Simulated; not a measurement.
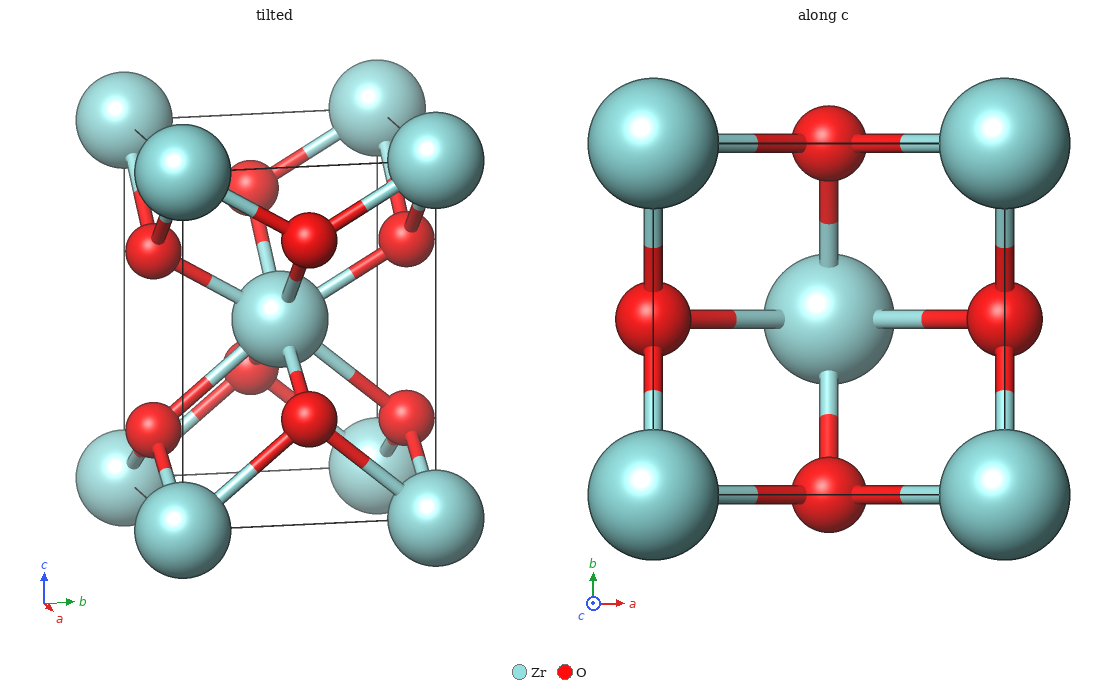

This ball-and-stick model is shown slightly off an axis and along the c axis. The edges of the conventional unit cell are marked.

ZrO$_{2}$, space group P4_2/nmc (No. 137), a = 3.601 Å, b = 3.601 Å, c = 5.070 Å, α = 90.00°, β = 90.00°, γ = 90.00°. Its origin is a structure listed in the Materials Project. The cell was then strained or its atoms displaced on purpose. It went into a calculation with the program.

This one geometry was computed with an electronic-structure code (DFT, plane waves, PAW) at four levels of theory: PBE, HSE06, r2SCAN with spin-orbit coupling and r2SCAN. It was relaxed with r2SCAN and then strained.

### Which level gives the highest pressure at this volume, and what does that say about its equilibrium volume?

Highest: PBE (8.8 GPa), which points to the largest equilibrium volume. Lowest, with the smallest volume: HSE06 (2.1 GPa). Levels within 0.5 GPa of each other can't be told apart.

### How does the band gap change with the level of theory?

PBE: a gap of 3.80 eV, indirect; r2SCAN: a gap of 4.35 eV, indirect; r2SCAN with spin-orbit coupling: a gap of 4.35 eV, indirect; HSE06: a gap of 5.46 eV, indirect.

### Collect the results in a table.

| level | cutoff (eV) | k-mesh of the run's cell | gap (eV) | pressure (GPa) |
| --- | --- | --- | --- | --- |
| PBE | 420 | 8×8×6 | 3.80 | 8.8 |
| HSE06 | 420 | 4×4×4 | 5.46 | 2.1 |
| r2SCAN with spin-orbit coupling | 500 | 8×8×6 | 4.35 | 5.0 |
| r2SCAN | 500 | 8×8×6 | 4.35 | 5.0 |

Gaps are taken on the k-mesh, the band path or extra points of each run.

Cost: 4 timed runs behind this (inputs of 6 atoms) took 2.5 to 50 s of wall time each, on 2 threads of AMD EPYC 7R13 (Zen 3), plus one NVIDIA H100 GPU for 2 of the runs. Among them: PBE single point, 2.5 s on 2 threads; r2SCAN single point, 5.7 s on 2 threads; HSE06 single point, 50 s on one NVIDIA H100 GPU, with 2 threads. This isn't a like-for-like benchmark. The hosts were shared, so the times are rough. The program was a development build.
